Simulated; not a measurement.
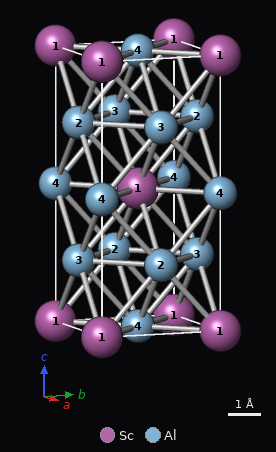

Starting structure of a crystal of ScAl3 (set up in I4/mmm). A ball-and-stick model of the conventional cell (2 times the calculation's cell), seen slightly off an axis. Lengths and directions refer to the drawn axes.

Case: relaxed at 8 GPa.

These are results of DFT PBE, scalar-relativistic, plane waves, PAW, not measurements.

The input:
```yaml
crystal:
  lattice:
    - [-1.9912128604, 1.9912128604, 4.3539269292]
    - [1.9912128604, -1.9912128604, 4.3539269292]
    - [1.9912128604, 1.9912128604, -4.3539269292]
  atoms:
    - { symbol: Sc, position: [0.0, 0.0, 0.0] }
    - { symbol: Al, position: [0.75, 0.25, 0.5] }
    - { symbol: Al, position: [0.25, 0.75, 0.5] }
    - { symbol: Al, position: [0.5, 0.5, 0.0] }
basis:
  ecutwfc: 420
kpoints:
  mp_grid: { grid: [14, 14, 14] }
hamiltonian:
  xc: pbe
scf:
  occupations: { method: fermi_dirac, width: 0.15 }
output:
  forces: true
  stress: true
  eigenvalues: true
relax:
  adjacent_minimum: "off"
  f_tol: 0.001
  max_steps: 60
  cell: { stress_tol: 0.02, p_target: 8.0 }
```

Run as
```bash
dft run input.yaml --threads 1 --pin off --max-ram 3072MiB --backend cpu --events-out ev --progress --plain --runs-dir out
```

What does the optimiser find from here?

Answer. The atoms keep their places relative to the cell (all moves are under 0.005 Å). The drawn cell changes as follows: a = b 3.982 → 3.922 Å (−1.5 %), c 8.708 → 8.554 Å (−1.8 %); the volume changes by −4.7 %. Among the contacts that change: Al2–Al4 2.950 → 2.901 Å, Sc1–Al2 2.950 → 2.901 Å, Al2–Al3 2.816 → 2.773 Å, Sc1–Al4 2.816 → 2.773 Å. The space group stays I4/mmm (No. 139). After 3 accepted moves (6 points after the start) the energy has risen by 0.110 eV per cell of the calculation. With the target pressure of 8 GPa, the enthalpy E + pV changes by −53.2 meV per cell of the calculation. All forces vanish by symmetry, so only the cell relaxes. The pressure goes from 2.98 to 8.00 GPa. The line search rejected the trial step at point 1 of the run, counted from 0. At 2 points the geometry stayed and the basis and grid were re-selected for the new cell (energy shift of 0.9 meV per cell of the calculation at most each time).

After the run, drawn alike:

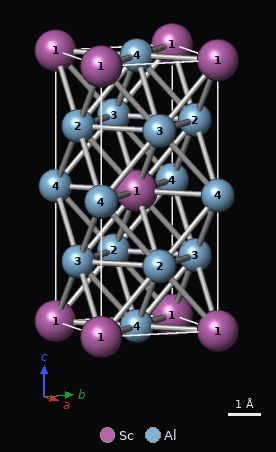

Timing: the PBE cell relaxation behind this (4 atoms in its input) took 2.1 min of wall time on one thread of Intel Xeon Platinum 8259CL (Skylake/Cascade Lake), with a peak memory of 0.6 GiB. The host was shared with other jobs. The program was a development build.
